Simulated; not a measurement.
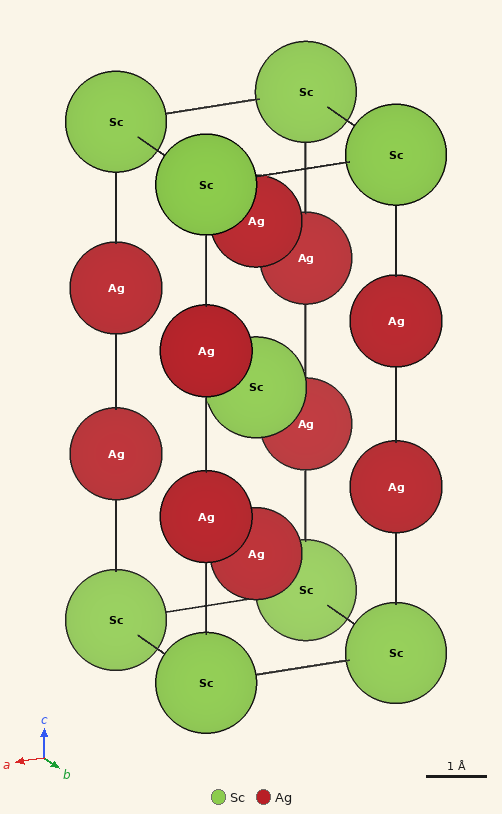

Figure: spheres-only view from a general direction. The edges of the conventional unit cell are marked.

What ratio of elements does the structure have?

ScAg₂. The cell holds 2 Sc, 4 Ag, counting shared atoms by their share.

Identify the Bravais lattice.

Body-centred tetragonal.

Which of the 230 space groups is it?

I4/mmm (No. 139), with Sc on 2a and Ag on 4e.

Provenance: a structure listed in the Materials Project. The cell was then strained or its atoms displaced on purpose. The atoms were relaxed in a fixed cell with DFT PBE, scalar-relativistic, plane waves, PAW.

Time and hardware: the PBE relaxation behind this (6 atoms in its input) needed 1.8 min on one thread (processor not recorded). The program was a development build.
